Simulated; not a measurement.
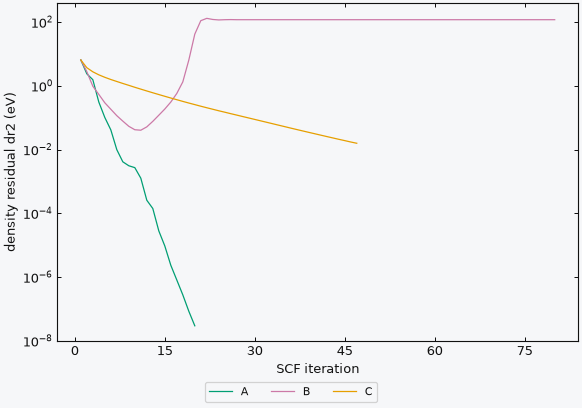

The same cell was run with different SCF settings; each curve is one run.
The run: VO₂ (Pnma, 12 atoms in the cell), by DFT, r2SCAN, PAW, plane waves, scalar-relativistic; cutoff 500 eV, 2×6×4 k-mesh, Gaussian smearing of 0.05 eV, collinear spins.

A: default SCF settings
B: linear mixing, beta 0.2, no preconditioner
C: linear mixing, beta 0.05, no preconditioner

**How did each run end?**

Run A converged in 20 iterations. Run B stopped unconverged after 80 (divergence). Run C was cut off by the time limit at iteration 47 (slow but unfinished convergence).

Run times: 3 timed runs behind this (inputs of 12 atoms; 2 unconverged or failed) lasted 1.8 to 11 min of wall time each, on 2 threads of Arm Neoverse V1. The hosts were shared with other jobs. The program was a development build.
